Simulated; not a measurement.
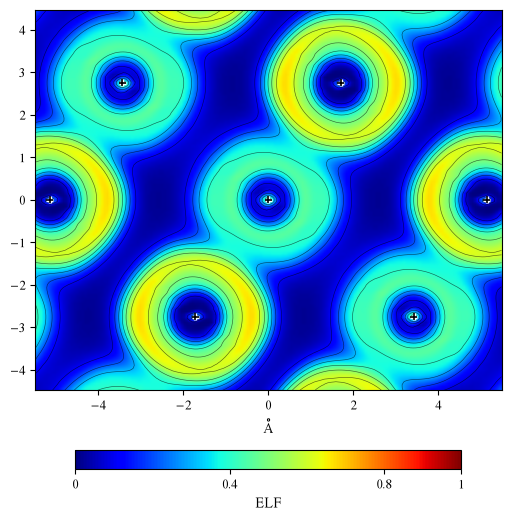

The electron localisation function on a plane through atoms (crosses mark nuclei in the plane).

All numbers below come from DFT r2SCAN, scalar-relativistic, plane waves, PAW.

Candidates:
A. TaRu, a = 3.30 Å, b = 3.30 Å, c = 3.66 Å, α = 90.00°, β = 90.00°, γ = 90.00°. Space group P4/mmm; changed on purpose from its base cell (strain +0.080 along x and y, +0.080 along z, atoms carried along); computed pressure about −38 GPa in this cell; computed without spin polarisation.
B. BiTe, a = 4.77 Å, b = 4.77 Å, c = 10.28 Å, α = 90.00°, β = 90.00°, γ = 120.00°. Space group R-3m; a cell that goes back to a database of computed crystals (as listed there, or changed since), not necessarily the ambient phase; computed without spin polarisation.
C. Si₂N₂O, a = 8.89 Å, b = 5.50 Å, c = 4.86 Å, α = 90.00°, β = 90.00°, γ = 90.00°. Space group Cmc2₁.

Q: Which candidate gave the map?

A: Candidate B: BiTe on the (110) plane of the conventional cell, which holds Bi and Te. Bi–Te (3.24 Å): the ELF peaks at about 0.65 in the valence shell of Te, 1.3 Å from its nucleus, and drops to about 0.40 between the two atoms.

Wall time of the runs: r2SCAN single point (2 runs, 2 atoms), 56 to 71 s each on one thread; r2SCAN cell relaxation (10 atoms), 4.9 min on 2 threads. They ran on Intel Xeon at 2.5 GHz (Skylake/Cascade Lake). Each time covers all that its run computed. The hosts were shared, and the program was a development build.
